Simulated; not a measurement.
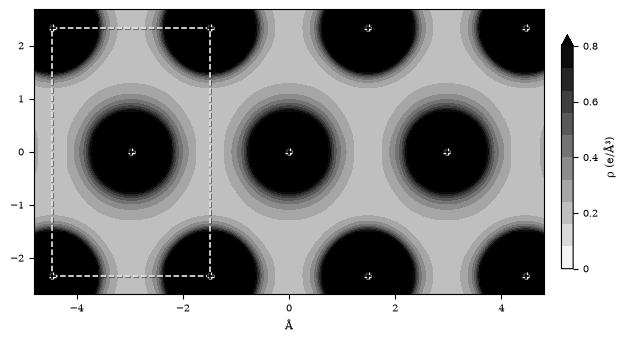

The valence pseudo-density on a plane through atoms (crosses mark nuclei in the plane).

Computed with DFT PBEsol, scalar-relativistic, plane waves, PAW.

Candidates:
A. TiGa, a = 2.97 Å, b = 2.97 Å, c = 3.60 Å, α = 90.00°, β = 90.00°, γ = 90.00°. Space group P4/mmm; a cell that goes back to a database of computed crystals (as listed there, or changed since), not necessarily the ambient phase; computed pressure about −5 GPa in this cell; computed without spin polarisation.
B. CdF$_{2}$, a = 4.76 Å, b = 5.20 Å, c = 6.19 Å, α = 90.00°, β = 90.00°, γ = 90.00°. Space group Fmmm; changed on purpose from its base cell (strain +e along x and -e along y -0.0400, strain +e along z and -e/2 along x and y +0.1500).

Q: Which system is this?

A: Candidate A: TiGa on the (011̄) plane of the conventional cell, which holds Ti and Ga. Ti–Ga (2.77 Å): the density is about 0.22 e/Å³ at the midpoint. Ti–Ti (2.97 Å): ρ is about 0.21 e/Å³ halfway.

Cost: of two timed runs behind this (PBEsol single point; inputs of 2 to 3 atoms), the shorter took 5.9 s of wall time and the longer 14 s, on one thread of Arm Neoverse V1. The hosts were shared, so the times are rough. The program was a development build.
